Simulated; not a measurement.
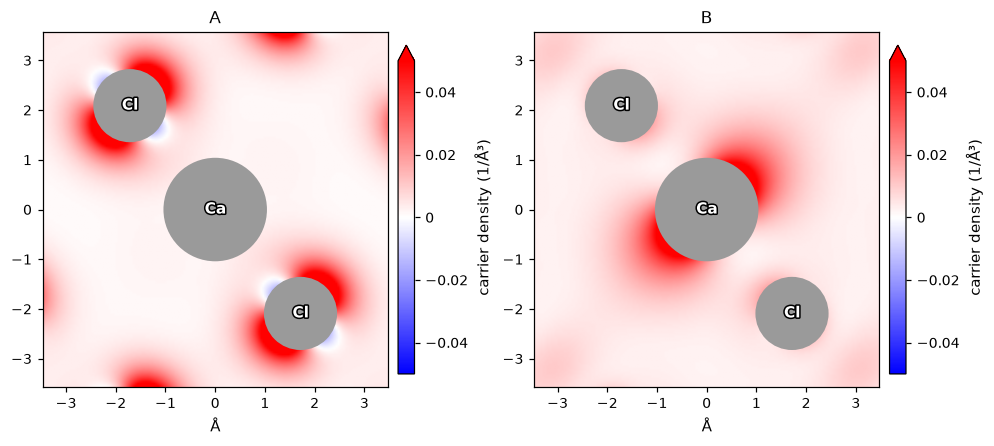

CaCl$_{2}$, doped once with holes and once with electrons (0.1 e in the calculation's cell of 6 atoms, uniform background, atoms fixed). Each panel shows the carrier's density (positive where it sits) on the (001) plane of the conventional cell; grey discs cover the cores. Cores are masked to 1.0 Å (Ca) and 0.7 Å (Cl).

Space group Pnnm.

Theory: DFT PBE, scalar-relativistic, plane waves, PAW.

> Which panel shows the hole and which the electron?

A is the hole: outside the cores it is densest at the edge of the masked core of Cl; it divides as Cl about 95 % and Ca little. B is the electron: outside the cores it is densest at the edge of the masked core of Ca; it divides as Cl about 65 % and Ca about 35 %. Shares are sums over atomic cells sized by the Bader volumes, which fill 15 % (Ca) and 85 % (Cl) of the cell, so only an excess over these marks a preference; they are shares of the net change, screening included, and the band-edge orbitals themselves can be more concentrated.

Run times: 36 s (hole) and 36 s (electron), on 2 threads of Arm Neoverse N1, on a shared host.
